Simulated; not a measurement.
One cell, run at 5 values of the plane-wave cutoff (density cutoff scaled with it).
- system: HfB (Fm-3m, 2 atoms in the cell)
- method: DFT, PBE, PAW with the program's default frozen-core files, scalar-relativistic; 12×12×12 k-mesh, Fermi–Dirac smearing of 0.03 eV
ΔE is the free energy less its value at the largest setting, 800 eV.
Dashed lines or grey bands mark the tolerance: 1 meV/atom.
Values: 200 eV, 300 eV, 350 eV, 600 eV and 800 eV.

### How do the results converge (to 1 meV/atom)?

The free energy is within 1 meV/atom of the largest setting's value from 600 eV on. It is off by 3100 meV/atom at 200 eV, 71 meV/atom at 300 eV and 10 meV/atom at 350 eV (always above it). The smaller bases give higher energies, which fall towards the limit as the basis grows.

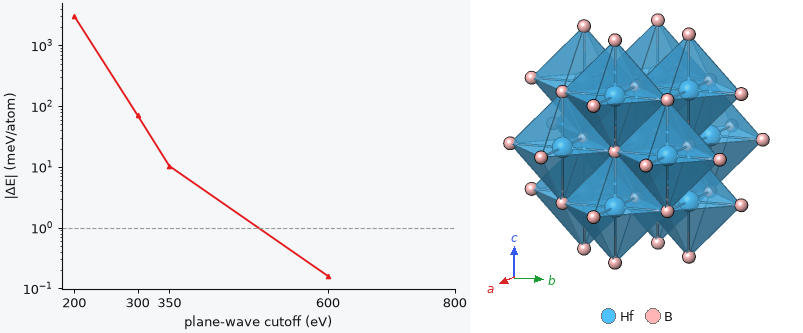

Beside the plot: the structure in its conventional cell.

Timing: 5 timed runs behind this (inputs of 2 atoms) took 1.9 to 3.3 s of wall time each (median 2 s), on one thread (processor not recorded). The program was a development build.
